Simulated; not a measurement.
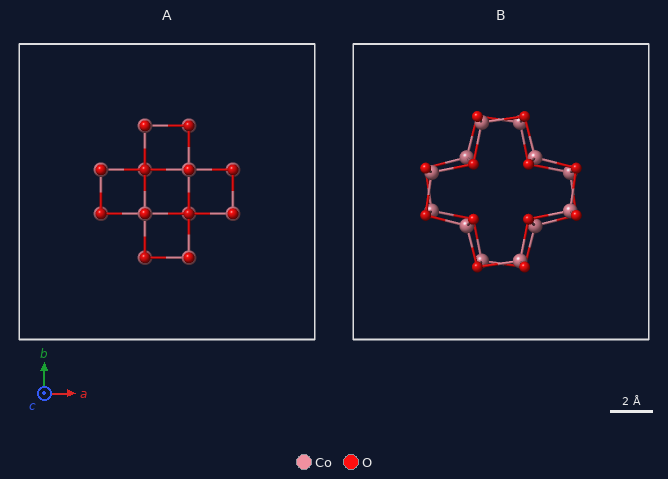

Two geometries of a wire of composition CoO, drawn at one scale. One is the start of a relaxation, the other its converged end. Style: ball-and-stick. Shown: the 2 repeat of the cell, with the vacuum cut short, along the c axis.

All numbers below come from DFT PBE, scalar-relativistic, plane waves, PAW. Set-up: plane-wave cutoff 420 eV; k-point mesh 1 × 1 × 13; occupations gaussian; smearing width 0.05 eV; collinear spin; cell relaxed at fixed a, b, alpha, beta, gamma; force threshold 0.02 eV/Å; at most 45 steps.

Q: Which one is relaxed?

A: Structure B is the relaxed one. Case: wire along [0 0 1], 24 atoms a period. The largest moves relative to the centre of the atoms, 0.83 Å, are those of Co atoms. Largest moves by element: Co 0.83 Å, O 0.46 Å. Along the periodic axis the drawn cell goes c 8.497 → 7.516 Å (−11.5 %). Near-neighbour distances that change, for instance: Co–O 2.124 → 2.995 Å, Co–O 2.124 → 1.914 Å, Co–O 2.124 → 2.051 Å, Co–O 2.124 → 2.089 Å. Near contacts open, among them: Co–O (2.12 → 2.99 Å), Co–O (2.12 → 3.00 Å). Among the angles between lasting bonds that change: O–Co–O 90.0° → 118.6°, O–Co–O 180.0° → 152.8°, Co–O–Co 180.0° → 152.8°. Over 10 accepted moves (12 points after the start) the energy falls by 5.686 eV per cell of the calculation. The largest force component goes from 1.2 to 0.0052 eV/Å. At 2 points the geometry stayed and the basis and grid were re-selected for the new cell (energy shift of 62.2 meV per cell of the calculation at most each time). The run took 12 min on 4 threads of Intel(R) Xeon(R) 6975P-C (Granite Rapids) (shared host), peak memory 4.7 GiB.
